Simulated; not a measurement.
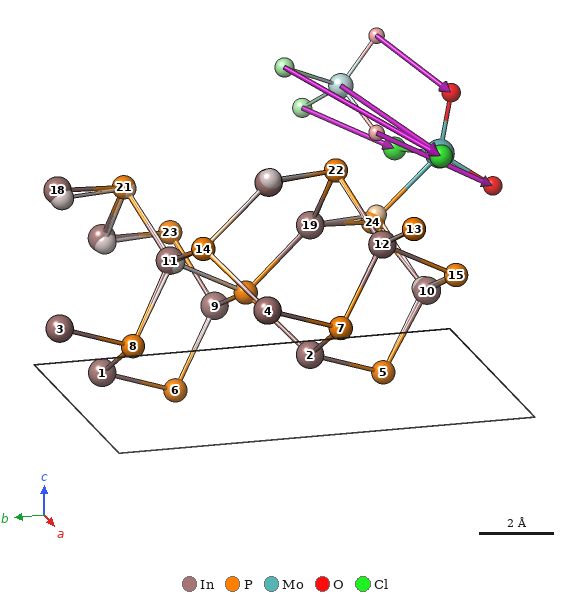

A constrained relaxation of a slab of composition In$_{12}$MoP$_{12}$Cl$_{2}$O$_{2}$ (cut from the F-43m phase). The starting structure is drawn faded, the final one solid; purple arrows show the displacements, at their true length.

The picture is a ball-and-stick view of the cell of the calculation, outlined in the plane, without the vacuum (origin shifted), seen from a free direction.

Case: 1 MoO2Cl2 a cell, flat, over a top P site. The slab is the (1 1 0) face of InP with MoO2Cl2 on it. 8 atoms are held fixed.

All numbers below come from an electronic-structure code, DFT PBE+D3(BJ), scalar-relativistic, plane waves, PAW. Settings: plane-wave cutoff 420 eV; k-point mesh 2 × 2 × 1; occupations gaussian; smearing width 0.05 eV; no spin polarisation; dipole correction; atoms relaxed in a fixed cell; force threshold 0.04 eV/Å; at most 100 steps.

### Atoms of which element are displaced furthest, and by how much?

Chlorine: up to 5.16 Å, against 3.48 Å for oxygen.

### Describe the change and its energy.

The largest move is that of a Cl atom, 5.16 Å at 57° to the normal (−c side). Largest moves by element: Cl 5.16 Å, O 3.48 Å, Mo 3.36 Å, In 0.25 Å, P 0.22 Å. The cell stays as it was. Among the contacts that change: Cl–In 8.054 → 2.786 Å, In–O 6.005 → 2.396 Å, Mo–P 3.855 → 2.656 Å, O–P 2.340 → 3.532 Å. New near contacts form, among them: Cl–In (8.05 → 2.79 Å), In–O (6.01 → 2.40 Å), Mo–P (3.86 → 2.66 Å). Bond angles that change, for instance: Cl–Mo–Cl 109.5° → 148.4°, O–Mo–Cl 109.5° → 87.5°, O–Mo–Cl 109.5° → 95.5°. Over 65 geometry steps the energy falls by 1.475 eV per cell of the calculation. Largest force component left free by the constraints: 1.2 eV/Å at the start, 0.02 eV/Å at the end. The forces were under the threshold at step 46 (counted from 0), but the run went on from there. Cost: 25 min on 8 threads of Arm Neoverse V1, with other jobs on the host, peak memory 7.4 GiB.

Limits of the set-up: the periodic images lie only 8.3 Å apart, so the values are limited by the cell's size.
